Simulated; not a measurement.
## Run report: MgO, molecular dynamics (part 2 of 2)

Continued. System: MgO (P1, 16 atoms in the cell). Method: DFT PBEsol, scalar-relativistic, plane waves, PAW, no spin polarisation; cutoff 420 eV, 2×2×2 k-mesh, Fermi–Dirac smearing of 0.05 eV. The structure derives from an entry of the Crystallography Open Database. It belongs to a series of runs on one base structure; here: dynamics from the last frame of the run before.

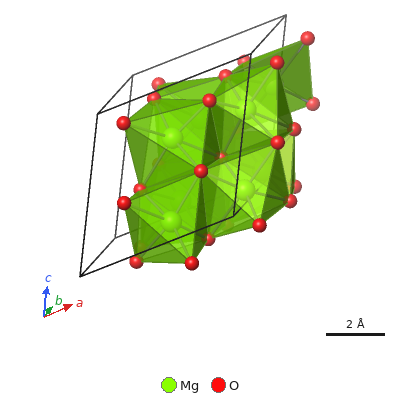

The geometry at step 150 of the log (polyhedral view of the cell of the calculation, seen slightly off an axis; polyhedra are completed across the faces of the cell).

Trajectory as extended XYZ (Å, eV, eV/Å), 13 of the 301 frames kept, from step=0 to step=300:
```
16
Lattice="0.0000 4.2181 4.2181 4.2181 0.0000 4.2181 4.2181 4.2181 0.0000" Properties=species:S:1:pos:R:3:forces:R:3 step=0 time_fs=0.0 energy=-19805.39377 temperature=1462.5
Mg    0.0301    0.1019   -0.0775   -0.4650  -0.5513   0.8184
O     2.0513    1.9696    2.0426    1.3225   0.8000   1.2319
Mg    2.1669    2.0481    0.1501   -0.1520   0.4480  -1.6938
O     4.2686    4.3187    2.1076   -1.7002  -0.8531  -0.3939
Mg    1.9567   -0.0897    2.0651    1.0199   0.4902   0.2688
O     4.3270    2.3153    4.2304   -1.0801  -2.3229  -0.4014
Mg    4.2521    2.1649    2.1903   -0.0476  -0.0822  -0.7770
O     6.3539    4.2065    4.2009    0.7006  -0.1236   0.0578
Mg   -0.0698    2.2010    2.1940    0.3314  -1.3094  -0.6009
O     1.9842    4.1765    4.1075    1.5527   0.2718   0.7459
Mg    2.1254    4.2363    2.0476    0.4702   0.1168   0.3960
O     4.2983    6.2337    4.1933   -1.2809   0.5417   0.8005
Mg    2.0990    2.0249    4.1197   -0.1326   0.7180   0.4101
O     4.3349    4.1353    6.3653   -1.2045   1.3832  -0.2302
Mg    4.2130    4.2064    4.3574    0.0664   0.8464  -1.0975
O     6.2771    6.3566    6.2327    0.5994  -0.3736   0.4652
16
Lattice="0.0000 4.2181 4.2181 4.2181 0.0000 4.2181 4.2181 4.2181 0.0000" Properties=species:S:1:pos:R:3:forces:R:3 step=25 time_fs=37.5 energy=-19803.67020 temperature=1642.9
Mg   -0.1180   -0.0627   -0.1173    1.2808   1.4886   1.1057
O     2.3180    2.0596    2.2296   -1.7841   0.2377  -0.4788
Mg    2.0194    2.0894   -0.0618    1.0538  -0.0916  -0.0357
O     4.2155    4.3818    1.8338    1.2245  -1.1997   2.4701
Mg    2.2153    0.1171    1.9828   -0.4580  -0.7651   0.4760
O     4.2577    2.1103    4.0211    1.2098   0.7723   1.0266
Mg    4.3707    2.1258    1.8534   -0.3083  -0.1624   2.0236
O     6.4265    4.1379    4.3953   -2.4514   0.8430  -0.7304
Mg   -0.0324    2.0661    2.1291    0.7548   1.2533   0.0020
O     2.3625    4.2748    4.2975   -0.5716  -0.2433  -1.8534
Mg    2.2377    3.9785    2.2903   -0.4370   1.4915  -0.7849
O     4.1176    6.5128    4.1871    1.5542  -2.9719  -0.7430
Mg    2.3440    2.0143    4.3116   -0.6412   0.6466  -0.7697
O     4.1363    4.2796    6.4762    2.4786  -0.5635  -2.6317
Mg    4.4306    4.2283    4.1212   -1.1288  -0.1655   0.5656
O     6.4786    6.4658    6.2648   -1.7761  -0.5699   0.3579
16
Lattice="0.0000 4.2181 4.2181 4.2181 0.0000 4.2181 4.2181 4.2181 0.0000" Properties=species:S:1:pos:R:3:forces:R:3 step=50 time_fs=75.0 energy=-19804.39069 temperature=2066.8
Mg    0.0906    0.1162   -0.0930    0.5983  -0.1779   0.4507
O     2.2413    2.2254    1.8113    0.8890  -0.7528   2.2506
Mg    2.4134    2.5081   -0.0316   -0.8952  -2.8947  -1.2021
O     4.4241    4.1318    2.1449   -0.1854   0.8042  -2.1623
Mg    2.3414    0.1114    2.0902   -0.4018  -0.3051  -1.1676
O     4.3589    2.0760    4.1719   -0.3480  -0.1560  -0.5421
Mg    4.4343    2.0665    1.9098   -0.5742   0.5886   0.8845
O     6.3719    4.3285    4.0676    0.9223   1.6542   0.3063
Mg    0.2959    2.0110    1.9992   -1.1672   0.7259   0.1834
O     2.2914    4.1846    4.0949   -0.5481   0.1430   2.5745
Mg    2.1423    4.3282    2.3072    0.8443  -0.3775  -3.3364
O     4.4071    6.4743    4.0881   -0.1944  -0.1194   0.1855
Mg    2.1522    2.2229    4.2816    1.0704  -1.1623  -0.4755
O     4.4189    4.2056    6.1486   -0.8931   0.6756   0.6999
Mg    4.2476    4.0400    4.0110    1.1639   0.9633   1.8115
O     6.5406    6.3305    6.3434   -0.2808   0.3909  -0.4609
16
Lattice="0.0000 4.2181 4.2181 4.2181 0.0000 4.2181 4.2181 4.2181 0.0000" Properties=species:S:1:pos:R:3:forces:R:3 step=75 time_fs=112.5 energy=-19804.68308 temperature=1894.8
Mg    0.1984    0.0436   -0.2359    0.3996   0.0348   0.8699
O     2.2976    2.1922    2.2382    0.5472   0.4203  -3.7951
Mg    2.3550    2.0752   -0.1392    0.1903   1.1804  -0.4555
O     4.3938    4.4017    1.9061   -0.4834  -0.5994   0.2986
Mg    2.0799    0.1226    2.0353    1.9744  -0.7087   0.3713
O     4.5794    2.2796    4.0524   -0.9940  -0.3751   1.2838
Mg    4.3569    2.2224    2.1346    0.6530  -0.3802  -1.5632
O     6.5813    4.3888    4.1885   -0.2222  -0.9576  -2.7045
Mg    0.2940    2.1943    1.9919   -0.9686   0.6015   0.0536
O     2.3572    4.3600    4.2376   -0.8722  -0.6583  -0.8831
Mg    2.4582    4.3918    1.7558   -1.4274   0.1439   3.2876
O     4.4645    6.2762    4.0997   -1.0854   1.2677   0.1175
Mg    2.2925    2.2249    4.0260   -0.2166   0.2755   3.3607
O     4.3979    4.2738    6.2693    0.3159   0.0858  -0.2829
Mg    4.3099    4.2746    4.2785    1.0401   0.3920  -0.4690
O     6.3949    6.5104    6.1532    1.1494  -0.7228   0.5103
16
Lattice="0.0000 4.2181 4.2181 4.2181 0.0000 4.2181 4.2181 4.2181 0.0000" Properties=species:S:1:pos:R:3:forces:R:3 step=100 time_fs=150.0 energy=-19803.24382 temperature=1337.3
Mg    0.1689    0.1027   -0.0582   -0.4471   2.1999  -0.2438
O     2.4254    2.2075    1.5685   -2.0948  -1.0849   1.8986
Mg    2.1809    1.9750   -0.3920   -0.1384   1.0805   0.8863
O     4.2371    4.3073    2.0127    1.2569   0.6711   0.0700
Mg    2.3161    0.1961    1.9681   -0.3670  -0.4395  -0.9684
O     4.1797    2.1356    4.2047    3.3550   0.2659  -1.3141
Mg    4.2743    2.2895    1.9312    2.0632  -0.4851   0.0462
O     6.4623    4.4817    3.8748    0.1321  -0.0807   0.7304
Mg    0.0523    2.3891    2.0370    0.2151  -0.9250  -1.4870
O     2.3038    4.1565    4.0659   -0.2667   3.5950  -0.1893
Mg    2.2793    4.0950    1.8105    0.8245   2.0295  -0.2698
O     4.2252    6.7450    3.9999    1.0594  -3.7656  -0.5152
Mg    2.3654    2.3787    4.0678   -1.5407  -3.0832   0.5982
O     4.6594    4.3956    6.0717   -2.8909   0.0752   0.3913
Mg    4.5239    4.5222    4.0456   -0.9900  -0.8060  -0.1407
O     6.4333    6.4282    6.1037   -0.1706   0.7530   0.5072
16
Lattice="0.0000 4.2181 4.2181 4.2181 0.0000 4.2181 4.2181 4.2181 0.0000" Properties=species:S:1:pos:R:3:forces:R:3 step=125 time_fs=187.5 energy=-19803.36973 temperature=1629.0
Mg    0.1263    0.3547   -0.1160   -0.2063  -1.7473  -1.3674
O     2.0948    2.1547    2.0312    1.0977   0.2582  -1.5621
Mg    2.2695    2.2704   -0.2178    0.9694  -0.6393  -0.7556
O     4.1595    4.2904    1.9207    0.2522   0.4032  -3.9823
Mg    2.4093    0.2191    1.7630   -1.4718  -0.2418   0.0982
O     4.5266    2.4353    4.0592   -2.5486  -2.9876  -0.8718
Mg    4.4569    2.2516    1.7136   -0.4598  -0.3169   0.0234
O     6.4399    4.1473    4.1219    1.3422   2.9689  -1.2599
Mg    0.0074    2.1747    1.7395    0.4439   1.2662   2.4240
O     2.0810    4.5458    3.8387    0.5744  -1.4487   0.7306
Mg    2.0949    4.2018    1.8250   -0.4632   0.3739   0.9146
O     4.4414    6.3047    3.8720   -1.0452   1.0926   0.5602
Mg    2.2283    2.1971    3.9468   -0.7563   0.4990   0.5497
O     4.2492    4.4464    5.9089    1.7885  -0.0534   1.1925
Mg    4.3862    4.2461    3.6608    0.1179   2.1590   4.2630
O     6.4224    6.7223    6.0765    0.3651  -1.5862  -0.9570
16
Lattice="0.0000 4.2181 4.2181 4.2181 0.0000 4.2181 4.2181 4.2181 0.0000" Properties=species:S:1:pos:R:3:forces:R:3 step=150 time_fs=225.0 energy=-19803.52595 temperature=1892.1
Mg   -0.0643    0.1967   -0.4807    0.6130   0.0539   1.9630
O     2.1349    2.2963    1.6117   -0.7305  -0.0532   0.8421
Mg    2.3314    2.3700   -0.2859   -1.1653  -0.9284  -0.7030
O     4.4151    4.1532    1.4527   -0.5591   1.1399   1.5979
Mg    2.1874    0.1281    1.7372    0.1820   0.5026  -0.9373
O     3.9950    2.1718    3.6209    2.7159   1.1221   1.3899
Mg    4.4567    2.0377    1.6085   -2.1543   1.6310   1.3949
O     6.3644    4.5728    3.7726   -0.4985  -2.9332   0.1171
Mg    0.1028    2.1653    1.5768   -0.0750  -0.0223   0.2545
O     2.3599    4.3654    3.8913   -1.2535  -0.3862  -0.0740
Mg    2.1480    4.4800    1.9335    0.9592  -3.2214  -0.7871
O     4.1778    6.2117    3.9114    2.0198   1.6070  -1.4640
Mg    2.0494    2.2904    3.8919    0.5483   0.6444  -1.1936
O     4.3177    4.2608    6.1303    0.0081  -0.6011  -2.4187
Mg    4.3849    4.2845    3.7447   -1.0758  -0.8737  -0.2286
O     6.4301    6.3091    5.9648    0.4658   2.3187   0.2468
16
Lattice="0.0000 4.2181 4.2181 4.2181 0.0000 4.2181 4.2181 4.2181 0.0000" Properties=species:S:1:pos:R:3:forces:R:3 step=175 time_fs=262.5 energy=-19803.29260 temperature=1627.1
Mg   -0.1451    0.1475   -0.2981    2.0534   0.1488  -0.9664
O     2.1890    2.1672    1.4977    0.1328  -0.1271   0.1475
Mg    2.1089    2.0888   -0.6864    0.6112   2.1444  -0.0494
O     4.2003    4.4652    1.7693    0.2461  -1.1073  -1.8271
Mg    2.2594    0.1990    1.4338   -0.6581  -0.5176   1.4592
O     4.2915    2.0380    3.6997   -0.6787   1.9363  -0.6282
Mg    4.1335    2.2727    1.7253    1.8936  -0.6958  -1.4861
O     6.4562    4.2365    3.7404   -1.8387   0.4935  -1.2836
Mg   -0.0300    2.3184    1.4342    1.1406   0.0248   2.1447
O     2.1033    4.4193    3.5912    1.2295  -1.0412   0.5463
Mg    2.1662    4.1042    1.4815   -1.2800   1.7974   0.8490
O     4.4313    6.8420    3.5157   -0.8970  -3.7141   0.4383
Mg    2.2056    2.3424    3.8430   -1.7329  -0.8550  -2.9536
O     4.3914    4.3757    5.5211   -1.4843   0.3245   1.1075
Mg    4.1905    4.4094    3.6484    1.5161   0.8061  -0.1262
O     6.3813    6.5161    5.6485   -0.2537   0.3823   2.6280
16
Lattice="0.0000 4.2181 4.2181 4.2181 0.0000 4.2181 4.2181 4.2181 0.0000" Properties=species:S:1:pos:R:3:forces:R:3 step=200 time_fs=300.0 energy=-19804.07337 temperature=1727.3
Mg    0.1809    0.0607   -0.5947   -1.0147   1.1544   0.5173
O     2.1242    2.2587    1.5066   -0.1246  -0.1301  -0.5265
Mg    2.0708    2.2633   -0.8283    0.0018  -0.2264   1.7665
O     4.1294    4.4849    1.3941    0.9181   0.0870   0.7360
Mg    2.1876    0.1857    1.3711   -0.4014  -0.5641   0.1551
O     4.2286    2.3597    3.6320    0.8115  -0.8826  -0.4381
Mg    4.2423    2.2477    1.4243   -0.0180   1.1315   1.7699
O     6.4062    4.2851    3.5023   -0.2136   1.4547   0.5340
Mg    0.1726    2.4259    1.5556   -2.4540  -1.7141  -1.6598
O     2.3110    4.2623    3.6137   -1.8874   0.8556  -1.1573
Mg    2.0507    4.2696    1.4415    2.0743   1.3908   0.1316
O     4.0965    6.4746    3.7660    1.4395   0.7295  -2.7316
Mg    2.2398    2.1251    3.4123    1.2268   1.2744   2.6564
O     4.2231    4.4235    5.6697    1.1904  -0.2773   0.8103
Mg    4.4496    4.5940    3.5669   -2.2917  -2.7390  -0.7461
O     6.2199    6.6514    5.7582    0.7429  -1.5441  -1.8177
16
Lattice="0.0000 4.2181 4.2181 4.2181 0.0000 4.2181 4.2181 4.2181 0.0000" Properties=species:S:1:pos:R:3:forces:R:3 step=225 time_fs=337.5 energy=-19803.94400 temperature=1658.5
Mg    0.0843    0.2968   -0.8290    0.1947  -2.1430  -0.0213
O     2.3845    2.4264    1.1907   -0.1941  -0.6272   1.4575
Mg    2.2378    2.4822   -0.6854    0.4608  -0.4239  -1.2644
O     4.3937    4.3226    1.3664   -0.1719  -0.0619  -1.0644
Mg    2.3212    0.2657    1.3254   -0.8103   0.8262   0.4422
O     4.4189    2.1747    3.4087   -1.1334   2.1049   0.6616
Mg    4.4444    2.1903    1.3843   -0.7774   1.1948  -0.8607
O     6.2888    4.5181    3.3093    1.3269  -0.4594   0.9920
Mg    0.0019    2.0856    1.3307    2.6232   1.3599  -0.3087
O     2.2532    4.6227    3.4017   -0.7313  -1.6439   0.6579
Mg    2.2384    4.4421    1.3228   -0.6408  -1.3199  -0.4761
O     4.4732    6.6278    3.1657   -0.8117   0.2678   2.6338
Mg    2.2076    2.4708    3.6393   -0.8452  -1.4833  -3.0156
O     4.3611    4.4388    5.5262   -0.4012  -0.2636  -0.6706
Mg    4.0985    4.2928    3.3715    3.5554   1.1333   0.3626
O     6.5648    6.3954    5.5104   -1.6437   1.5393   0.4742
16
Lattice="0.0000 4.2181 4.2181 4.2181 0.0000 4.2181 4.2181 4.2181 0.0000" Properties=species:S:1:pos:R:3:forces:R:3 step=250 time_fs=375.0 energy=-19804.04926 temperature=2012.2
Mg   -0.0681    0.2146   -0.8928    4.2292  -0.7916  -1.0511
O     2.2902    2.2903    1.3359   -0.4664  -0.5780  -1.5975
Mg    2.3051    2.1720   -1.0565   -0.1087  -0.4884   0.9201
O     4.2626    4.4253    1.1490    1.0087   0.4262   0.6016
Mg    2.2590    0.2318    1.2662    1.2369  -0.1441  -1.1657
O     4.3972    2.3481    3.2248    0.7047  -0.4260   0.0587
Mg    4.5690    2.4534    1.1457   -0.5820  -1.8725  -0.0207
O     6.5688    4.3319    3.3265   -2.6007   0.7255  -1.7848
Mg    0.2783    2.2785    1.0428   -1.1890   0.5907   1.2387
O     2.2455    4.4159    3.4930   -0.2333  -0.3056  -1.1083
Mg    2.2343    4.2440    0.9638    0.2616   1.2370   2.6083
O     4.1852    6.4385    3.4956    2.1913   0.5346  -1.5747
Mg    2.4407    2.4457    3.1683   -1.4757   0.2663   2.4706
O     4.5443    4.3576    5.3531   -1.0944   0.1424   0.6395
Mg    4.4642    4.3985    3.2150   -1.1896   1.0836   1.2668
O     6.6277    6.6090    5.4813   -0.6926  -0.4001  -1.5016
16
Lattice="0.0000 4.2181 4.2181 4.2181 0.0000 4.2181 4.2181 4.2181 0.0000" Properties=species:S:1:pos:R:3:forces:R:3 step=275 time_fs=412.5 energy=-19802.69025 temperature=1938.6
Mg    0.4389    0.0062   -1.1083   -2.0959   3.1065   0.3671
O     2.3409    2.2976    0.8924   -2.1429   0.0158  -0.1193
Mg    2.2479    2.0783   -1.1863   -0.4470   2.1763  -0.9203
O     4.3909    4.5071    0.9214    1.8692  -0.0917  -0.6474
Mg    2.4123    0.0441    0.8335   -1.4674   0.1869   1.4787
O     4.5410    2.5981    2.9041   -0.0662  -1.3971   0.9728
Mg    4.1581    2.2994    0.8898    3.7685   0.6920   1.9580
O     6.6150    4.5139    2.9629    0.3503  -1.1651   0.4749
Mg    0.3019    2.5528    1.0690   -0.8142  -2.3023  -2.3791
O     2.4768    4.2639    2.9651   -1.2724   1.2934   1.3834
Mg    2.4909    4.3175    1.0515   -0.3893   1.5584  -1.8697
O     4.4068    6.6064    3.0727   -0.0705  -0.6157  -0.0407
Mg    2.4051    2.1867    3.0828    2.2991   1.1364  -0.4332
O     4.3274    4.5003    5.2970    1.8388  -0.0309  -0.9414
Mg    4.7153    4.7783    3.1558   -1.2205  -4.7527  -1.1475
O     6.6028    6.4566    4.9931   -0.1396   0.1898   1.8636
16
Lattice="0.0000 4.2181 4.2181 4.2181 0.0000 4.2181 4.2181 4.2181 0.0000" Properties=species:S:1:pos:R:3:forces:R:3 step=300 time_fs=450.0 energy=-19802.68755 temperature=1911.0
Mg    0.2577    0.2094   -1.2239    0.3694  -1.2827  -1.5010
O     2.1471    2.2108    0.5246    2.3268   1.1164   1.6698
Mg    2.4228    2.5281   -1.4709    0.9033  -2.7371   2.6584
O     4.6691    4.1868    0.8556   -3.6563   0.5070  -0.3539
Mg    2.2585    0.1856    0.7397    3.0136   1.6248  -0.1349
O     4.2270    2.1039    3.0378    0.4687   2.4178  -2.3804
Mg    4.6379    2.2434    0.8577   -2.4401  -2.1523  -1.4537
O     6.7376    4.4038    2.8947   -0.9029   0.5215  -0.4892
Mg    0.2368    2.2990    0.6805    0.5895   0.8235   2.1932
O     2.1630    4.6635    2.8569    2.1458  -2.6897  -0.7224
Mg    2.4566    4.4843    0.6560   -1.7367  -1.2670   0.8899
O     4.5787    6.3723    2.7880   -0.9132   0.9747   0.3533
Mg    2.2994    2.3546    2.9131   -1.1468  -0.9762  -1.1125
O     4.5611    4.3701    4.8247   -0.9655   0.2174   0.4752
Mg    4.2956    4.1413    2.7678    0.5528   2.7910   2.0140
O     6.5319    6.5220    5.1111    1.3915   0.1110  -2.1061
```

The run was set up as follows.

Input file:
```yaml
accuracy: low
crystal:
  lattice:
    - [0.0, 4.2181, 4.2181]
    - [4.2181, 0.0, 4.2181]
    - [4.2181, 4.2181, 0.0]
  atoms:
    - { symbol: Mg, position: [-0.00068322, -0.01769398, 0.02482967] }
    - { symbol: O, position: [0.23244755, 0.25180558, 0.23450319] }
    - { symbol: Mg, position: [0.00370698, 0.03186664, 0.48184056] }
    - { symbol: O, position: [0.25575488, 0.24388981, 0.76809147] }
    - { symbol: Mg, position: [0.00223092, 0.48736015, -0.02348996] }
    - { symbol: O, position: [0.26299566, 0.73991917, 0.28589951] }
    - { symbol: Mg, position: [0.01221821, 0.50704023, 0.50102045] }
    - { symbol: O, position: [0.24341248, 0.75250453, 0.75383457] }
    - { symbol: Mg, position: [0.52923386, -0.00910488, -0.00743957] }
    - { symbol: O, position: [0.74676033, 0.22700979, 0.24338519] }
    - { symbol: Mg, position: [0.49293367, -0.00750947, 0.51138891] }
    - { symbol: O, position: [0.72648167, 0.26762945, 0.75137301] }
    - { symbol: Mg, position: [0.47954922, 0.49711294, 0.00049615] }
    - { symbol: O, position: [0.73086484, 0.77818816, 0.24950736] }
    - { symbol: Mg, position: [0.5157328, 0.51729087, 0.48150084] }
    - { symbol: O, position: [0.7482299, 0.72938786, 0.75875703] }
basis:
  ecutwfc: 420.0
kpoints:
  mp_grid: { grid: [2, 2, 2] }
hamiltonian:
  xc: pbesol
scf:
  occupations: { method: fermi_dirac, width: 0.05 }
  lower_state_search: "off"
md:
  timestep: 1.5
  n_steps: 300
  ensemble: nvt_langevin
  temperature: 1560.0
  initial_velocities: maxwell_boltzmann
  seed: 428574
  friction: 0.01
```

Command:
```bash
dft run input.yaml --threads 1 --pin off --max-ram 3072MiB --backend cpu --events-out ev --progress --plain --runs-dir out
```

Key numbers:

- outcome: finished
- mean temperature over the second half: 1839 K
- trajectory: 300 steps, 450 fs
- ensemble: nvt_langevin
- temperature in the input: 1560.0 K
- time step: 1.5 fs
- space group of the start (tolerance 0.01 Å): P1 (1)
- electrons treated: 128
- potential energy (free energy of the electrons) (last step): −19802.6875 eV
- Fermi energy (last step): 10.347 eV
- largest force (length of the vector) (last step): 3.921 eV/Å
- hardware: 1 thread of Intel Xeon @ 2.90GHz (Ice Lake), 16 GiB of memory available, shared host
- wall time: 13 min
- peak memory: 0.52 GiB

Remarks:

The input asks for low accuracy. The k-point mesh may be coarse for a cell of this size, so the results may not be converged. So short a trajectory is not equilibrated. The logged temperature at the start can lie below the typed one, since it is counted over all degrees of freedom.
